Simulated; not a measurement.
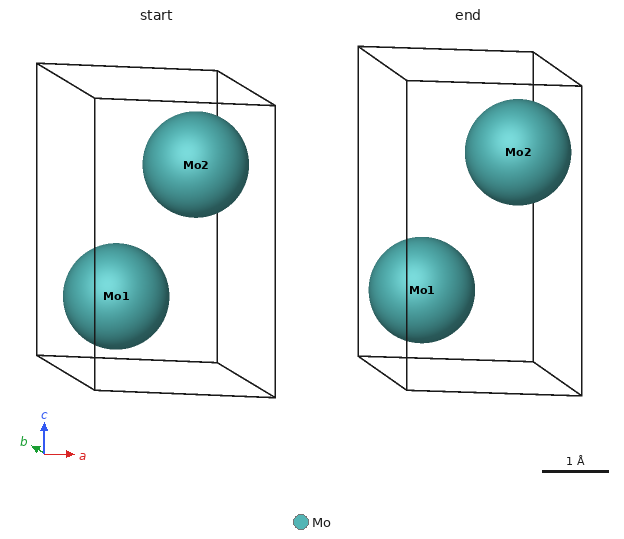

The structure of solid Mo (a generated structure, set up in P6_3/mmc) before (left) and after (right) a relaxation, at one scale.

A spheres-only model of the cell of the calculation, seen slightly off an axis.

Method: DFT PBE, scalar-relativistic, plane waves, PAW; settings changed.

Input file:
```yaml
crystal:
  lattice:
    - [2.8125985962, 0.0, 0.0]
    - [-1.4062992981, 2.435781835, 0.0]
    - [0.0, 0.0, 4.5452688079]
  atoms:
    - { symbol: Mo, position: [0.3333333333, 0.6666666667, 0.25] }
    - { symbol: Mo, position: [0.6666666667, 0.3333333333, 0.75] }
basis:
  ecutwfc: 420
kpoints:
  mp_grid: { grid: [18, 18, 10], shift: [0.5, 0.5, 0.5] }
hamiltonian:
  xc: pbe
scf:
  occupations: { method: gaussian, width: 0.1 }
  algorithm: direct_min
output:
  forces: true
  eigenvalues: true
  stress: true
relax:
  adjacent_minimum: "off"
  f_tol: 0.01
  max_steps: 60
  cell: { stress_tol: 0.1 }
```

Run as
```bash
dft run input.yaml --threads 1 --pin off --max-ram 2560MiB --backend cpu --events-out ev --progress --plain --runs-dir out
```

### Describe what moved and what it gained.

The run was cut off at its time limit before the relaxation converged, so the last structure is only a point on the way. Over 9 accepted moves (10 points after the start) the energy falls by 0.451 eV per cell of the calculation. Largest force component: 0.005 eV/Å at the start, 0.7 eV/Å at the end. The pressure goes from 6.78 to 0.40 GPa. The line search rejected the trial step at point 1 of the run, counted from 0. The largest moves relative to the cell, 0.22 Å, are those of Mo1 and Mo2. Mo1 goes along [−1 1 0]. The drawn cell changes as follows: a = b 2.813 → 2.705 Å (−3.8 %), c 4.545 → 4.821 Å (+6.1 %), γ 120.0° → 115.1°; the volume changes by +2.6 %. Near-neighbour distances that change, for instance: Mo1–Mo2 2.793 → 3.108 Å, Mo1–Mo1 2.813 → 2.705 Å, Mo1–Mo1 (another image) 2.813 → 2.904 Å, Mo1–Mo2 (another image) 2.793 → 2.832 Å. The space group (tolerance 0.01 Å) goes from P6_3/mmc (No. 194) to Cmcm (No. 63). The run took 2.7 min on 1 thread of Intel(R) Xeon(R) 6975P-C (Granite Rapids) (shared host), peak memory 0.94 GiB.
